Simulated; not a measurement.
# Run report: SiO2, single-point calculation

System: SiO2 (9 atoms in the cell).
Method: DFT, PBEsol, plane waves, PAW.

The structure derives from an entry of the Crystallography Open Database.

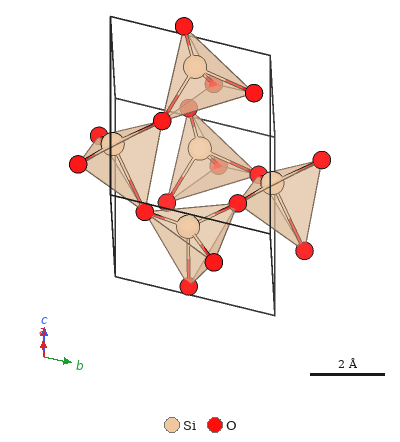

Fig. 1: The structure as given in the input (polyhedral view of the cell of the calculation, set on other vectors, seen at an oblique angle; polyhedra are completed across the faces of the cell).

## What the run reported

```json
{"quantity": "outcome", "value": "refused by the program"}
{"quantity": "space group (tolerance 0.01 Å)", "value": "P1 (1)"}
{"quantity": "hardware", "value": "2 threads of Intel Xeon @ 2.50GHz (Skylake/Cascade Lake), 189 GiB of memory available, shared host"}
```

## Diagnosis

A setting was made wrong on purpose: a keyword of another program (`kpoints.KSPACING`). The program refused the input: “YAML parse error: error: line 20 column 3: unknown field `KSPACING`, expected one of mp_grid, list, band_path, initial_grid, further_shifts --> <input>:20:3 | 18 | kpoints: 19 | mp_grid: { grid: [6, 6, 4] } 20 | KSPACING: 400 | ^ unknown field `KSPACING`, expected one of mp_grid, list, band_path, initial_grid, …”

## The input
```yaml
crystal:
  lattice:
    - [4.284748488, -2.4737402727, 4.61894e-05]
    - [4.284748488, 2.4737402727, 4.61894e-05]
    - [5.86619e-05, 0.0, 5.4404978745]
  atoms:
    - { symbol: Si, position: [0.4701833908, 0.0001134203, 0.1666673848] }
    - { symbol: Si, position: [0.5296136275, 0.4703863725, 0.5] }
    - { symbol: Si, position: [0.9998865797, 0.5298166092, 0.8333326152] }
    - { symbol: O, position: [0.1653204731, 0.6383900332, 0.7597367634] }
    - { symbol: O, position: [0.752814921, 0.4634074941, 0.6639909591] }
    - { symbol: O, position: [0.4857913352, 0.1963839083, 0.4263995463] }
    - { symbol: O, position: [0.0437425066, 0.3179705769, 0.0930941688] }
    - { symbol: O, position: [0.3108087961, 0.7838783562, 0.330653742] }
    - { symbol: O, position: [0.6312282524, 0.9054563227, 0.9972963366] }
basis:
  ecutwfc: 420
kpoints:
  mp_grid: { grid: [6, 6, 4] }
  KSPACING: 400
hamiltonian:
  xc: pbesol
scf:
  occupations: { method: gaussian, width: 0.05 }
  max_iter: 80
output:
  forces: true
  eigenvalues: true
  stress: true
```

Launched with:
```bash
dft run input.yaml --threads 2 --pin off --max-ram 5120MiB --backend cpu --events-out ev --progress --plain --runs-dir out
```

## The program's output
```
Error: YAML parse error: error: line 20 column 3: unknown field `KSPACING`, expected one of mp_grid, list, band_path, initial_grid, further_shifts
  --> <input>:20:3
   |
18 | kpoints:
19 |   mp_grid: { grid: [6, 6, 4] }
20 |   KSPACING: 400
   |   ^ unknown field `KSPACING`, expected one of mp_grid, list, band_path, initial_grid, further_shifts
21 | hamiltonian:
22 |   xc: pbesol
   |
```

Run time: the run behind this (9 atoms in its input) lasted 0.04 s of wall time on 2 threads of Intel Xeon at 2.5 GHz (Skylake/Cascade Lake). The machine was shared, and the program was a development build.
